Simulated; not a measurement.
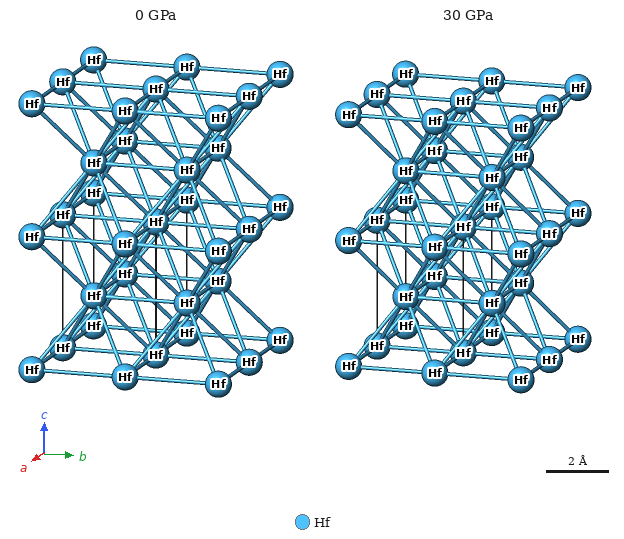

A crystal of Hf (set up in P-1), relaxed (cell and atoms) at several target pressures. The picture shows the first and the last member. Style: ball-and-stick. Shown: the cell of the calculation, repeated 2 × 2 × 2 with one cell outlined, slightly off an axis.

Computed with an electronic-structure code: PBE, built-in PAW. Settings: plane-wave cutoff 420 eV; k-point mesh 9 × 9 × 6; occupations fermi-dirac; smearing width 0.05 eV; no spin polarisation; cell and atoms relaxed; force threshold 0.01 eV/Å.

| pressure (GPa) | volume (Å³/atom) | a (Å) | c (Å) |
| --- | --- | --- | --- |
| 0 | 22.617 | 3.190 | 4.445 |
| 2 | 22.192 | 3.172 | 4.412 |
| 5 | 21.613 | 3.144 | 4.373 |
| 10 | ? | ? | ? |
| 20 | 19.356 | 3.013 | 4.264 |
| 30 | 18.286 | 2.949 | 4.207 |

One row is withheld. What does the calculation give there?

Answer. Murnaghan's form V = V₀(1 + B′P/B₀)^(−1/B′), with V₀ = 22.617 Å³ from the row at zero pressure, fits the other rows with B₀ = 102 GPa and B′ = 2.87 (largest miss 0.012 Å³). At 10 GPa it gives 22.617 × (1 + 2.87 × 10/102)^(−1/2.87) = 20.745 Å³ per atom. The calculation gives 20.756 Å³/atom (a = 3.103 Å, c = 4.312 Å). The estimate is 0.011 Å³/atom too low. From the first member to the last: Hf–Hf 3.190 → 2.949 Å, Hf–Hf 3.166 → 2.962 Å.

The whole series:

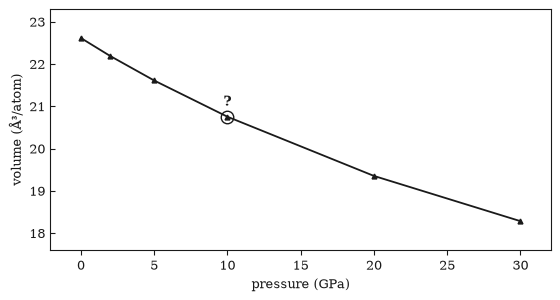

Whether another phase lies lower wasn't checked.

Cost: 6 timed runs behind this (PBE cell relaxation; inputs of 2 atoms) took 56 to 78 s of wall time each (median 62 s), on 2 threads of Arm Neoverse V1. Launch command: `dft run input.yaml --threads 2 --pin off --max-ram 5632MiB --backend cpu --events-out ev --progress --plain --runs-dir out`. The hosts were shared, and the program was a development build.
